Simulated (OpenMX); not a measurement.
# A series of single points on Nd

System: Nd (P6₃/mmc, 2 atoms in the cell).
Method: Kohn-Sham DFT of a periodic cell, PBE, OpenMX 2013 PBE set, spin-polarised (OpenMX 3.8.5).

The 6 runs differ only in the geometry, by an even scaling of the cell at fixed fractional positions. The structure derives from an entry of the Crystallography Open Database.

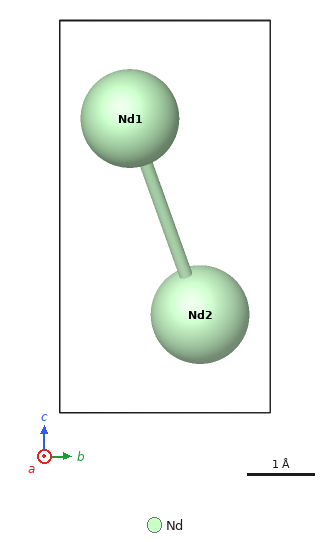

Figure 1. The structure of run 4 (ball-and-stick view of the cell of the calculation, along the a axis; atoms are numbered from 1 in the order of the input).

### Input of run 4
```
System.CurrrentDirectory             ./
System.Name                          Nd
DATA.PATH                            ./DFT_DATA13
level.of.stdout                      1
level.of.fileout                     0
Species.Number                       1
<Definition.of.Atomic.Species
  Nd  Nd8.0-s2p2d1f1         Nd_PBE13
Definition.of.Atomic.Species>

Atoms.Number                         2
Atoms.SpeciesAndCoordinates.Unit     FRAC
<Atoms.SpeciesAndCoordinates
    1  Nd    0.6666666667    0.3333333333    0.7500000000   8.500  5.500
    2  Nd    0.3333333333    0.6666666667    0.2500000000   8.500  5.500
Atoms.SpeciesAndCoordinates>

Atoms.UnitVectors.Unit               Ang
<Atoms.UnitVectors
     3.6570000000    0.0000000000    0.0000000000
    -1.8285000000    3.1670549016    0.0000000000
     0.0000000000    0.0000000000    5.9020000000
Atoms.UnitVectors>

scf.XcType                           GGA-PBE
scf.SpinPolarization                 on
scf.ElectronicTemperature            580.226
scf.energycutoff                     400.0
scf.maxIter                          160
scf.EigenvalueSolver                 band
scf.Kgrid                            9 9 5
scf.Mixing.Type                      rmm-diisk
scf.Init.Mixing.Weight               0.01
scf.Min.Mixing.Weight                0.001
scf.Max.Mixing.Weight                0.2
scf.Mixing.History                   40
scf.Mixing.StartPulay                15
scf.criterion                        1.0e-8
scf.stress.tensor                    on
MD.Type                              nomd
Band.dispersion                      on
Band.Nkpath                          9
<Band.kpath
    8   0.000000  0.000000  0.000000    0.500000  0.000000  0.000000  G M
    5   0.500000  0.000000  0.000000    0.333333  0.333333  0.000000  M K
   10   0.333333  0.333333  0.000000    0.000000  0.000000  0.000000  K G
    5   0.000000  0.000000  0.000000    0.000000  0.000000  0.500000  G A
    8   0.000000  0.000000  0.500000    0.500000  0.000000  0.500000  A L
    5   0.500000  0.000000  0.500000    0.333333  0.333333  0.500000  L H
   10   0.333333  0.333333  0.500000    0.000000  0.000000  0.500000  H A
    5   0.500000  0.000000  0.500000    0.500000  0.000000  0.000000  L M
    5   0.333333  0.333333  0.000000    0.333333  0.333333  0.500000  K H
Band.kpath>
```

Command:
```bash
openmx Nd.dat -nt 1 > Nd.std
```

Run 3 has the same physical settings and fractional positions; its lattice vectors (Å) are:
```
   3.632456    0.000000    0.000000
  -1.816228    3.145799    0.000000
   0.000000    0.000000    5.862388
```

### Results, with one run withheld

```csv
run,volume per atom (Å³),"free energy per atom, from the lowest run given (meV)"
1,32.128,13.12
2,32.811,6.41
3,33.495,?
4,34.178,0.01
5,34.862,0.00
6,36.229,5.45
```

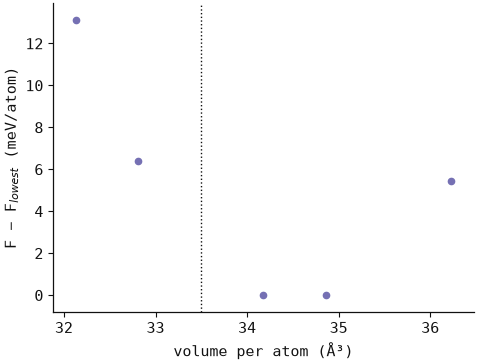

Figure 2. Free energy per atom of the runs given; the dotted line marks run 3.

What should run 3 give?

A cubic polynomial in V^(−2/3) (the Birch–Murnaghan form), fitted to the 5 runs given, misses them by at most 0.01 meV per atom. With x = V^(−2/3) − 0.09530 Å⁻², it reads F = 0.37876 + 1247.3 x + 6.256e+05 x² − 2.8264e+06 x³ (meV per atom). At run 3 it gives 2.10 meV per atom, and the run itself gives 2.10. The fit has its minimum at 34.527 Å³ per atom, where V d²F/dV² gives 23.3 GPa. Cell shape and fractional positions are held, so this is the stiffness under even scaling; the relaxed bulk modulus wasn't computed.

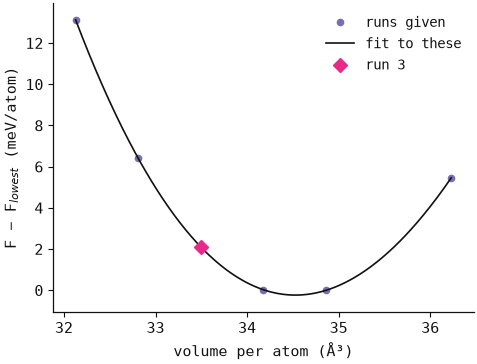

Figure 3. The fit and the withheld run.

### Some lines of the output (run 3)
```
[...]
  Cell_Volume =    452.066515960201 (Bohr^3)
        Total energy (Hartree) at MD = 1
   kloop=0
   kloop=1
   kloop=202
```

Notes: With a small basis of atomic orbitals these values can differ much from converged plane-wave results.

Wall-clock times with 2 atoms in the input: PBE single point (5 runs), 6.7 to 7.9 min each; PBE band structure, 7.3 min. They ran on one thread of Arm Neoverse V1. Each time covers all that its run computed. The hosts were shared, so the times are rough.
